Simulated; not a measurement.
**LiAlH4: from the listed structure to its properties**

This session takes LiAlH4 and sets out to find the equilibrium cell and see whether it has a gap, which orbitals make up the states near it and how charge is shared.

Method: DFT PBE+D3(BJ), scalar-relativistic, plane waves, PAW.

## Step 1: The starting structure

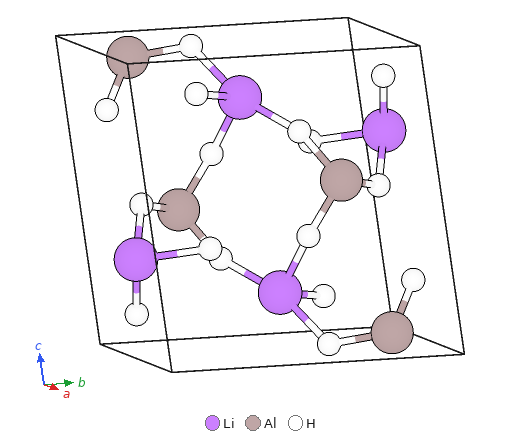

Start, viewed slightly off an axis; lithium purple, aluminium light grey, hydrogen white.

As a file:

```
CELL_PARAMETERS angstrom
4.82540 0.00000 0.00000
0.00000 7.80400 0.00000
-2.99241 0.00000 7.30787
ATOMIC_POSITIONS crystal
Li 0.56010 0.46570 0.82360
Li 0.43990 0.96570 0.67640
Li 0.43990 0.53430 0.17640
Li 0.56010 0.03430 0.32360
Al 0.14280 0.20130 0.93110
Al 0.85720 0.70130 0.56890
Al 0.85720 0.79870 0.06890
Al 0.14280 0.29870 0.43110
H 0.80240 0.26440 0.86890
H 0.19760 0.76440 0.63110
H 0.19760 0.73560 0.13110
H 0.80240 0.23560 0.36890
H 0.35260 0.37260 0.97690
H 0.64740 0.87260 0.52310
H 0.64740 0.62740 0.02310
H 0.35260 0.12740 0.47690
H 0.23840 0.08400 0.11410
H 0.76160 0.58400 0.38590
H 0.76160 0.91600 0.88590
H 0.23840 0.41600 0.61410
H 0.19020 0.09330 0.77100
H 0.80980 0.59330 0.72900
H 0.80980 0.90670 0.22900
H 0.19020 0.40670 0.27100
```

Source of the structure: the Crystallography Open Database.

## Step 2: A first look at the start

The input, input.yaml:

```yaml
crystal:
  lattice:
    - [4.8254, 0.0, 0.0]
    - [0.0, 7.804, 0.0]
    - [-2.9924083837, 0.0, 7.30786852]
  atoms:
    - { symbol: Li, position: [0.5601, 0.4657, 0.8236] }
    - { symbol: Li, position: [0.4399, 0.9657, 0.6764] }
    - { symbol: Li, position: [0.4399, 0.5343, 0.1764] }
    - { symbol: Li, position: [0.5601, 0.0343, 0.3236] }
    - { symbol: Al, position: [0.1428, 0.2013, 0.9311] }
    - { symbol: Al, position: [0.8572, 0.7013, 0.5689] }
    - { symbol: Al, position: [0.8572, 0.7987, 0.0689] }
    - { symbol: Al, position: [0.1428, 0.2987, 0.4311] }
    - { symbol: H, position: [0.8024, 0.2644, 0.8689] }
    - { symbol: H, position: [0.1976, 0.7644, 0.6311] }
    - { symbol: H, position: [0.1976, 0.7356, 0.1311] }
    - { symbol: H, position: [0.8024, 0.2356, 0.3689] }
    - { symbol: H, position: [0.3526, 0.3726, 0.9769] }
    - { symbol: H, position: [0.6474, 0.8726, 0.5231] }
    - { symbol: H, position: [0.6474, 0.6274, 0.0231] }
    - { symbol: H, position: [0.3526, 0.1274, 0.4769] }
    - { symbol: H, position: [0.2384, 0.084, 0.1141] }
    - { symbol: H, position: [0.7616, 0.584, 0.3859] }
    - { symbol: H, position: [0.7616, 0.916, 0.8859] }
    - { symbol: H, position: [0.2384, 0.416, 0.6141] }
    - { symbol: H, position: [0.1902, 0.0933, 0.771] }
    - { symbol: H, position: [0.8098, 0.5933, 0.729] }
    - { symbol: H, position: [0.8098, 0.9067, 0.229] }
    - { symbol: H, position: [0.1902, 0.4067, 0.271] }
basis:
  ecutwfc: 420
kpoints:
  mp_grid: { grid: [4, 4, 4] }
hamiltonian:
  xc: pbe
  dispersion: d3bj
scf:
  occupations: { method: gaussian, width: 0.1 }
output:
  forces: true
  stress: true
  eigenvalues: true
```

Command:

```sh
dft run input.yaml --threads 4 --pin off --max-ram 10240MiB --backend cpu --events-out ev --progress --plain --runs-dir out
```

The log of the run:

```text
Warning: RAYON_NUM_THREADS=4 ignored (pool sized by the plan → 4); use --threads N
Engine: dft, x86_64-unknown-linux-gnu
Pseudopotentials: kind: paw
Pseudopotential: Li, paw, valence charge 3, recommended cutoff 420 eV (normal), Li.paw
Pseudopotential: Al, paw, valence charge 3, recommended cutoff 420 eV (normal), Al.paw
Pseudopotential: H, paw, valence charge 1, recommended cutoff 420 eV (normal), H.paw
Functional definition: PBE
  parameter kappa = 0.804
  parameter beta = 0.06672455060314922
  exchange = pbe_x(kappa = kappa, mu = beta*pi^2/3)
  correlation = pbe_c(beta = beta)
Crystal: 24 atoms, lattice volume = 275.195 Å³
Basis set: ecut = 420 eV, 5365 PW (Γ), exchange–correlation on 72×108×108 points (8 copies of the dense FFT grid, shifted against one another)
Bands: 44, of which v1, the nominal top of the filled ones, is band 20 counted from 1 (19 counted from 0)
Symmetry: 4 space group operations
Space group: P21/c (ITA 14), of the structure as read, at distance tolerance 6.5e-5 Å
k-points: 30 of 64
Non-local potential: Li, projectors of the file, l = 0: 3, l = 1: 2, l = 2: 1
Non-local potential: Al, projectors of the file, l = 0: 2, l = 1: 2, l = 2: 1
Non-local potential: H, projectors of the file, l = 0: 2, l = 1: 1
PAW form: soft (Blöchl's): semilocal exchange-correlation on the pseudo side does not see the compensation charge
PAW one-centre angular grid: Li, 110 points (default); XC on 64 Gauss nodes
PAW one-centre angular grid: Al, 110 points (default); XC on 64 Gauss nodes
PAW one-centre angular grid: H, 110 points (default); XC on 64 Gauss nodes
Initial density: superposition of atomic densities (neutral atoms: chi_scale 0, normalization atom), corrected by the library's trained network
Initial wavefunctions: pseudopotential atomic-orbital guess
Functional: x = pbe(κ = 0.804, μ = 0.2195149727645171), c = pbe(β = 0.06672455060314922)
SCF iter   1: F=—  HF=-3228.286393 eV  |F-HF|=—  |Δ(HF+E_count)|=         —  Δρ=1.15e-3  dr2=6.82e-3  ethr=1.77e-3  ⟨swp⟩=7.9  Hψ=7677  notcnv=0  defer=81
preconditioner: auto → Resta (q_TF=auto, 1.978 Å⁻¹)  ε∞=2.6  [insulator: Δε(μ)=4.723 eV  Ē_g=10.007 eV  σ=0.100 eV  W_gap=1.00  n_scr=40 (ndim 8)  ℏωp=12.7 eV  f_vac=0.000  D(μ)=0.00/eV (n_scr^D=0)  ε∞_Penn≈2.6]
SCF iter   2: F=—  HF=-3228.288097 eV  |F-HF|=—  |Δ(HF+E_count)|=   1.70e-3  Δρ=6.01e-4  dr2=1.59e-3  ethr=1.71e-5  ⟨swp⟩=2.2  Hψ=1925  notcnv=0  defer=94
SCF iter   3: F=—  HF=-3228.289266 eV  |F-HF|=—  |Δ(HF+E_count)|=   1.17e-3  Δρ=1.66e-4  dr2=1.03e-4  ethr=3.98e-6  ⟨swp⟩=2.0  Hψ=1279  notcnv=0
automatic band count: iteration 3 solves 29 bands in place of 44: the levels show a gap, and the empty bands left out lie too high to hold charge; the band table lists the bands solved (type scf.n_extra_bands for more)
SCF iter   4: F=—  HF=-3228.289406 eV  |F-HF|=—  |Δ(HF+E_count)|=   1.40e-4  Δρ=5.39e-5  dr2=9.58e-6  ethr=2.57e-7  ⟨swp⟩=2.0  Hψ=1275  notcnv=0
SCF iter   5: F=—  HF=-3228.289473 eV  |F-HF|=—  |Δ(HF+E_count)|=   6.71e-5  Δρ=8.16e-6  dr2=2.88e-7  ethr=2.40e-8  ⟨swp⟩=2.0  Hψ=1280  notcnv=0
SCF iter   6: F=-3228.289474 eV  HF=-3228.289473 eV  |F-HF|=1.44e-8  |Δ(HF+E_count)|=   4.88e-7  Δρ=1.80e-6  dr2=1.59e-8  ethr=2.50e-10  ⟨swp⟩=8.5  Hψ=3984  notcnv=0
SCF 1 converged in 6 iterations: F = -3228.289474 eV  dr2 = 1.59e-8
SCF converged after 6 iterations
Free energy (F): -3228.289474 eV
Harris-Foulkes:  -3228.289473 eV  (|F-HF|=1.44e-8)
Internal energy: -3228.289474 eV  (E = F + TS)
E sigma→0 (E₀):  -3228.289474 eV
Fermi energy:    1.143978 eV
--- Per-component energies (eV) ---
  E_band       = -470.896658
  E_kinetic    = 397.799933
  E_local      = -887.554754  (includes V_loc(G=0)·N_el)
  E_nonlocal   = -65.831325
  E_hartree    = 258.586056
  E_xc         = -345.054665
  E_vxc        = -355.154459  (∫ρ·V_xc dr)
  E_paw        = -1963.223201  (= ΣΔE_a)
  E_vpaw       = -77.306353  (= ΣTr[D̂ρ^β])
  E_aug_tail   = -0.020427  (compensation charges beyond the density's cutoff)
  E_ewald      = -620.854178
  E_disp       = -2.136911  (pairwise vdW)
  E_smearing   = -0.000000  (= −TS)
  E_closure    = -0.000000  (closes the sum)
  Σ components = -3228.289474   (vs F -3228.289474, Δ=0.00e0)
--- Forces (eV/Å), atoms counted from 1 ---
  atom   1  Li     0.09524843    -0.02185266     0.01512415
  atom   2  Li    -0.09524843    -0.02185266    -0.01512415
  atom   3  Li    -0.09524843     0.02185266    -0.01512415
  atom   4  Li     0.09524843     0.02185266     0.01512415
  atom   5  Al    -0.00773389    -0.08773306     0.13702666
  atom   6  Al     0.00773389    -0.08773306    -0.13702666
  atom   7  Al     0.00773389     0.08773306    -0.13702666
  atom   8  Al    -0.00773389     0.08773306     0.13702666
  atom   9  H     -0.25790878     0.07425934    -0.07767377
  atom  10  H      0.25790878     0.07425934     0.07767377
  atom  11  H      0.25790878    -0.07425934     0.07767377
  atom  12  H     -0.25790878    -0.07425934    -0.07767377
  atom  13  H      0.13965341     0.13498945     0.04942739
  atom  14  H     -0.13965341     0.13498945    -0.04942739
  atom  15  H     -0.13965341    -0.13498945    -0.04942739
  atom  16  H      0.13965341    -0.13498945     0.04942739
  atom  17  H     -0.02691848     0.00069390     0.04706491
  atom  18  H      0.02691848     0.00069390    -0.04706491
  atom  19  H      0.02691848    -0.00069390    -0.04706491
  atom  20  H     -0.02691848    -0.00069390     0.04706491
  atom  21  H      0.10767761    -0.06639862    -0.17701844
  atom  22  H     -0.10767761    -0.06639862     0.17701844
  atom  23  H     -0.10767761     0.06639862     0.17701844
  atom  24  H      0.10767761     0.06639862    -0.17701844
  max |Σ_I F_I| component: 2.78e-17 eV/Å
--- Stress (GPa, compression-positive) ---
       -0.207820       0.000000       0.220942
        0.000000      -0.889812      -0.000000
        0.220915      -0.000000      -0.637779
  P = ⅓ Tr σ = -0.5785 GPa (-5.785 kbar)
--- Band table (eV; the first three rows and the last of 30) ---
  k-point 0: bands = ["-45.1713", "-45.1711", "-45.1683", "-45.1681", "-7.1550", "-5.9732", "-5.8453", "-5.1217", "-4.1985", "-3.5301", "-3.1854", "-2.9132", "-2.4346", "-2.4156", "-2.3199", "-2.1547", "-1.8711", "-1.8067", "-1.4608", "-1.3207", "3.8445", "4.3294", "4.4279", "4.6293", "4.7448", "5.0206", "5.3342", "5.3751", "5.4207"]
  k-point 1: bands = ["-45.1712", "-45.1711", "-45.1682", "-45.1681", "-7.0330", "-6.1804", "-5.8621", "-5.2144", "-4.1259", "-3.4540", "-3.2937", "-2.5735", "-2.4177", "-2.3975", "-2.3547", "-2.0386", "-1.8693", "-1.7727", "-1.5936", "-1.3915", "4.0105", "4.2277", "4.3045", "4.4161", "4.4856", "4.8247", "5.0892", "5.3428", "5.3594"]
  k-point 2: bands = ["-45.1712", "-45.1712", "-45.1682", "-45.1682", "-6.6831", "-6.6831", "-5.5598", "-5.5598", "-3.8612", "-3.8612", "-2.7159", "-2.7159", "-2.4299", "-2.4299", "-2.0420", "-2.0420", "-1.8001", "-1.8001", "-1.6285", "-1.6285", "4.0664", "4.0664", "4.3085", "4.3085", "4.4538", "4.4538", "5.0722", "5.0722", "5.4645"]
  k-point 29: bands = ["-45.1711", "-45.1711", "-45.1682", "-45.1682", "-6.0033", "-6.0033", "-5.6204", "-5.6204", "-3.7339", "-3.7339", "-3.2657", "-3.2657", "-2.8308", "-2.8308", "-2.5295", "-2.5295", "-2.0877", "-2.0877", "-1.7995", "-1.7995", "4.0348", "4.0348", "4.0659", "4.0659", "4.3920", "4.3920", "4.7979", "4.7979", "5.9269"]
```

Run time: 2 s. Hardware: 4 threads of AMD EPYC 9R45 (Zen 5), shared host; peak memory 0.83 GiB.

From the probe: pressure -0.6 GPa, largest force 0.28 eV/Å, gap on this mesh 4.72 eV. By this gap the next run takes a mesh of 6×4×4 and a smearing of 0.02 eV.

[end of part 1 of 4]
